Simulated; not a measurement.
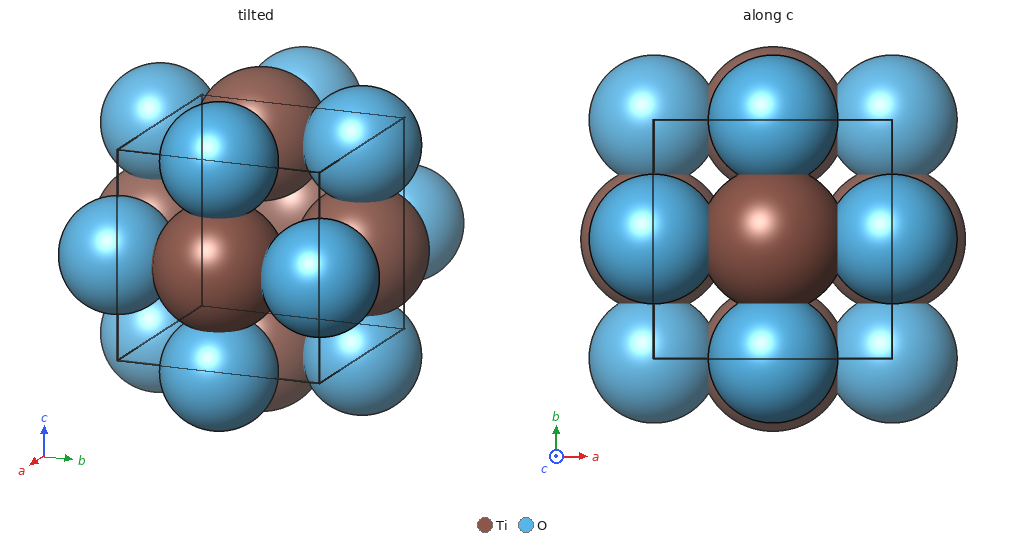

An orthographic space-filling view of the structure, slightly off an axis and along the c axis. The frame is the conventional unit cell; atoms at its boundary are shown with their periodic copies.

TiO, space group Pm-3m (No. 221), a = 4.03 Å, b = 4.03 Å, c = 4.03 Å, α = 90.00°, β = 90.00°, γ = 90.00°.

Calculation details: DFT PBEsol, scalar-relativistic, plane waves, PAW; wavefunction cutoff 420 eV, a 12×12×12 grid in reciprocal space, Gaussian smearing of 0.15 eV, no spin polarisation.

Question: How large a gap does the method give, if there is one?

Answer: No gap: in this calculation bands cross the Fermi level.

Question: What is the computed pressure?

Answer: The computed pressure is 0.0 GPa, close to zero.

Origin of the cell: a structure listed in the Materials Project. Earlier steps of the study, as a rule a relaxation of our own, may have changed the cell and positions, so they can lie some per cent off the listed ones. It went into a calculation with the program.

Time and hardware: the PBEsol single point behind this (6 atoms in its input) took 22 s on one thread of Intel Xeon at 2.5 GHz (Skylake/Cascade Lake), with a peak memory of 0.44 GiB. The host was shared, and the program was a development build.
